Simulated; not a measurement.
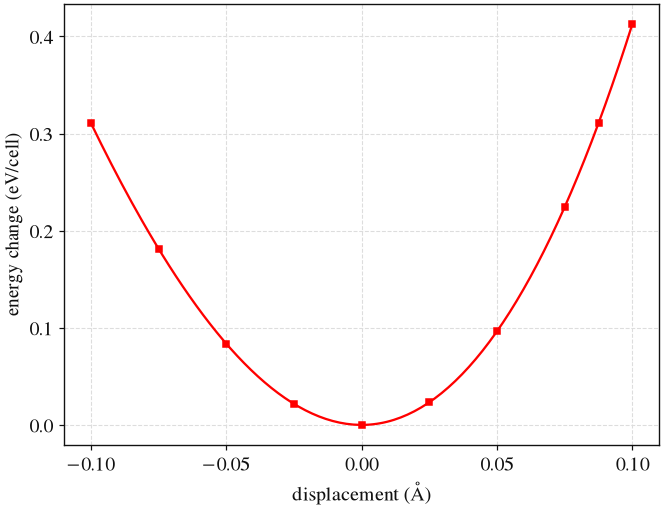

The plot gives the computed energy change against displacement for SiC, space group P6_3mc (No. 186).

Structure:
```xyz
8
Lattice="3.0941 0.0000 0.0000 -1.5471 2.6796 0.0000 0.0000 0.0000 10.1293" Properties=species:S:1:pos:R:3 pbc="T T T"
Si    1.5471    0.8932    9.4997
Si    0.0000    1.7864    4.4351
Si    0.0000    0.0000    6.9680
Si    0.0000    0.0000    1.9033
C     1.5471    0.8932    7.5951
C     0.0000    1.7864    2.5304
C     0.0000    0.0000    5.0692
C     0.0000    0.0000    0.0045
```

Calculation: all atoms of one element of a crystal moved along a line, all else fixed, by plane-wave density functional theory with PAW datasets, free energies less that of the undisturbed cell, pressure positive in compression; scalar-relativistic. Level: PBE, no spin polarisation.

| setting | value |
| --- | --- |
| wave cutoff | 420 eV |
| k mesh | 12×12×4 |
| occupations | Gaussian |
| smearing width | 0.05 eV |
| k shift | (0, 0, 0) (mesh steps) |
| start | relaxed |
| moved element | C |
| direction | (0, 0, 1) (Cartesian unit vector) |

From this curve and the settings, what does the calculation give for the force along the direction (sum over moved atoms), pressure and gap on the k mesh at the same points?

The force along the direction (sum over moved atoms) falls from 5.8 eV/Å at displacement −0.1000 Å to −8.8 eV/Å at 0.1000 Å, and changes sign near 0.000 Å. The pressure goes from 0.974 GPa at displacement −0.1000 Å to 1.211 GPa at 0.1000 Å, not monotonically, with a low of 0.001 GPa at 0.0000 Å. The gap on the k mesh stays open and runs from 1.786 eV at displacement −0.1000 Å to 1.855 eV at 0.1000 Å, with its largest value, 2.224 eV, at 0.0000 Å.

| displacement (Å) | force along the direction (sum over moved atoms) (eV/Å) | pressure (GPa) | gap on the k mesh (eV) |
| --- | --- | --- | --- |
| −0.1000 | 5.8 | 0.974 | 1.786 |
| −0.0750 | 4.6 | 0.583 | 1.907 |
| −0.0500 | 3.2 | 0.281 | 2.030 |
| −0.0250 | 1.7 | 0.082 | 2.153 |
| 0.0000 | 0.0 | 0.001 | 2.224 |
| 0.0250 | −1.9 | 0.055 | 2.136 |
| 0.0500 | −4.0 | 0.262 | 2.045 |
| 0.0750 | −6.3 | 0.640 | 1.951 |
| 0.0875 | −7.5 | 0.900 | 1.903 |
| 0.1000 | −8.8 | 1.211 | 1.855 |

Run times: 10 of the runs behind this (PBE single point; inputs of 8 atoms) took 2.3 to 3.2 s of wall time each (median 2.4 s), on 2 threads of Intel Xeon 6975P-C (Granite Rapids). Launch command: `dft run input.yaml --threads 2 --pin off --max-ram 5120MiB --backend cpu --events-out ev --progress --plain --runs-dir out`. The hosts were shared, so the times are rough. The program was a development build.
